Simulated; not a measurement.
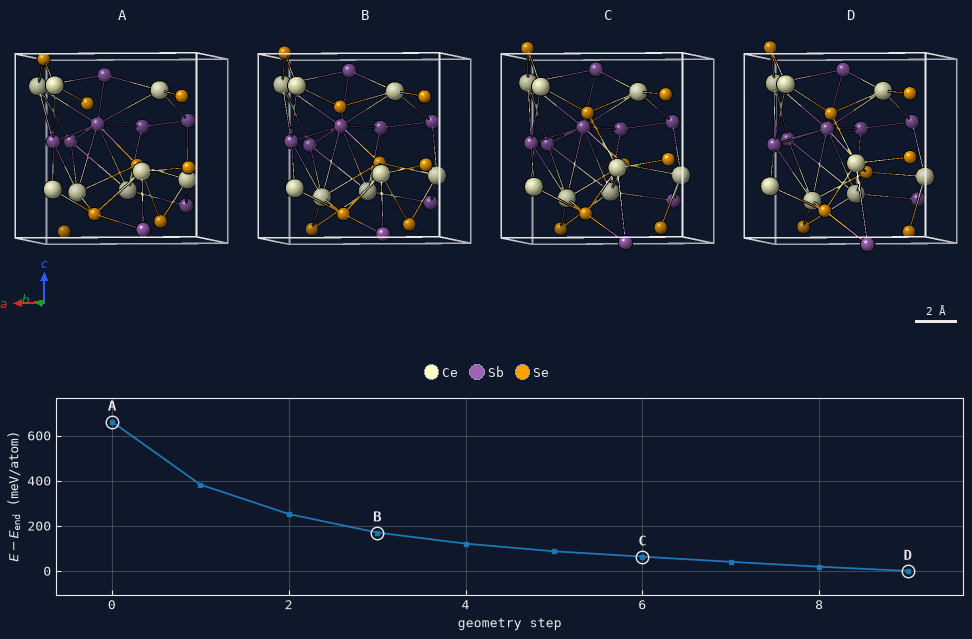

Frames of a relaxation of an amorphous cell of composition CeSbSe (coarse preliminary run), marked on the history of the run. A ball-and-stick model of the cell of the calculation, seen from a free direction.

Theory: DFT PBE, scalar-relativistic, plane waves, PAW. (plane-wave cutoff 420 eV; k-point mesh 1 × 1 × 1; occupations gaussian; smearing width 0.1 eV; collinear spin; atoms relaxed in a fixed cell; force threshold 0.3 eV/Å; at most 10 steps)

Question: What happens along the run?

Answer: The relaxation stopped without meeting its thresholds, so the last structure isn't shown to be converged. It used up its limit of 10 steps. Over 9 geometry steps the energy falls by 662 meV per atom. The largest force component goes from 4.9 to 0.46 eV/Å. A Se atom moves most: 1.17 Å along [−3 −2 −2]. By element the largest moves are Se 1.17 Å, Ce 1.02 Å, Sb 0.79 Å. The cell doesn't change. Among the contacts that change: Ce–Se 3.135 → 5.067 Å, Ce–Ce 3.014 → 4.718 Å, Ce–Se 4.295 → 2.831 Å, Se–Se 3.169 → 4.544 Å. New near contacts form: Ce–Se (3.69 → 2.92 Å), Ce–Se (3.94 → 3.07 Å), Ce–Se (4.11 → 3.34 Å), Ce–Se (4.30 → 2.83 Å). Near contacts open: Ce–Se (3.13 → 5.07 Å). Among the angles between lasting bonds that change: Se–Ce–Se 86.7° → 132.4°, Se–Ce–Se 135.6° → 96.3°, Sb–Ce–Se 167.5° → 128.6°. The program noted that the starting moments weren't kept. The run took 4.1 min on 8 threads of Arm Neoverse V1 (shared host), peak memory 1.7 GiB. From step 0 to 3: a Ce atom moves most (0.53 Å), energy −492 meV per atom. From step 3 to 6: Ce and Se atoms move most (0.49 Å), energy −107 meV per atom. From step 6 to 9: a Se atom moves most (0.52 Å), energy −63.4 meV per atom.

| step | E − E(0), meV/atom | largest force component, eV/Å |
| --- | --- | --- |
| 0 | 0.00 | 4.9112 |
| 1 | -278.93 | 1.9817 |
| 2 | -409.49 | 1.4543 |
| 3 | -491.52 | 0.7639 |
| 4 | -540.73 | 0.6066 |
| 5 | -574.69 | 0.6381 |
| 6 | -598.46 | 0.6270 |
| 7 | -621.36 | 0.4670 |
| 8 | -642.99 | 0.5448 |
| 9 | -661.81 | 0.4623 |

Limits of the set-up: 4f states are treated without a Hubbard U.
